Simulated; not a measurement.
The input:

```yaml
crystal:
  lattice:
    - [2.94277066, 0.0, 0.0]
    - [0.0, 3.28032554, 0.0]
    - [0.0, 0.0, 4.67744676]
  atoms:
    - { symbol: Ni, position: [0.5, 0.5, 0.34249559], spin: 1.0 }
    - { symbol: Ni, position: [0.0, 0.0, 0.65750441], spin: 1.0 }
    - { symbol: Si, position: [0.5, 0.5, 0.84314316] }
    - { symbol: Si, position: [0.0, 0.0, 0.15685684] }
kpoints:
  mp_grid: { grid: [9, 8, 6] }
  band_path:
    path:
      - [0.0, 0.0, 0.0]
      - [0.5, 0.0, 0.0]
      - [0.5, 0.5, 0.0]
      - [0.0, 0.5, 0.0]
      - [0.0, 0.0, 0.0]
      - [0.0, 0.0, 0.5]
      - [0.5, 0.0, 0.5]
      - [0.5, 0.5, 0.5]
    npoints: 10
scf:
  occupations: { method: fermi_dirac, width: 0.05 }
hamiltonian:
  xc: r2scan
  pseudopotentials: { kind: all_electron, lapw: { basis_error: 0.002 } }
magnetization:
  spin_polarized: true
output:
  forces: true
  stress: true
  eigenvalues: true
```

System: NiSi, space group Pmmn, 4 atoms in the cell.

Computed with an electronic-structure code: r2SCAN, all-electron LAPW, collinear spin, ferromagnetic start that ends with little or no moment, no spin-orbit coupling, 9×8×6 k mesh, Fermi-Dirac smearing of 0.05 eV.

What does the calculation give for the electronic structure? The path is Γ–X–S–Y–Γ–Z–U–R.

A metal: 4 bands cross the Fermi level along this path. Bands cross the Fermi level on Γ–X, Γ–Z, Z–U and U–R, and not on X–S, S–Y and Y–Γ. At X the nearest levels lie 1.75 eV below and 1.88 eV above the Fermi level.

The cell is a database's computed one. Bands are joined in order of energy, so crossings between the computed points show as kinks or gaps. In reduced coordinates of the cell that was run, X is (0.5, 0, 0), S is (0.5, 0.5, 0), Y is (0, 0.5, 0), Z is (0, 0, 0.5), U is (0.5, 0, 0.5) and R is (0.5, 0.5, 0.5).

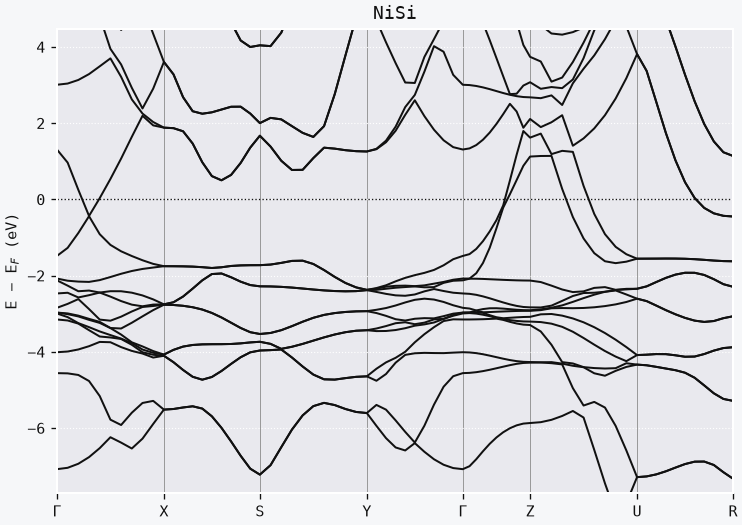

Band structure. Energies are counted from the Fermi level. The path runs straight from each named point to the next.

Timing: the r2SCAN band structure behind this (4 atoms in its input) took 43 s (wall time) on 4 threads of Intel Xeon Platinum 8488C (Sapphire Rapids), with a peak memory of 1.1 GiB. Command: `dft run input.yaml --threads 4 --pin off --max-ram 12288MiB --backend cpu --events-out ev --progress --plain --runs-dir out`. The host was shared, so the time is rough. The program was a development build.
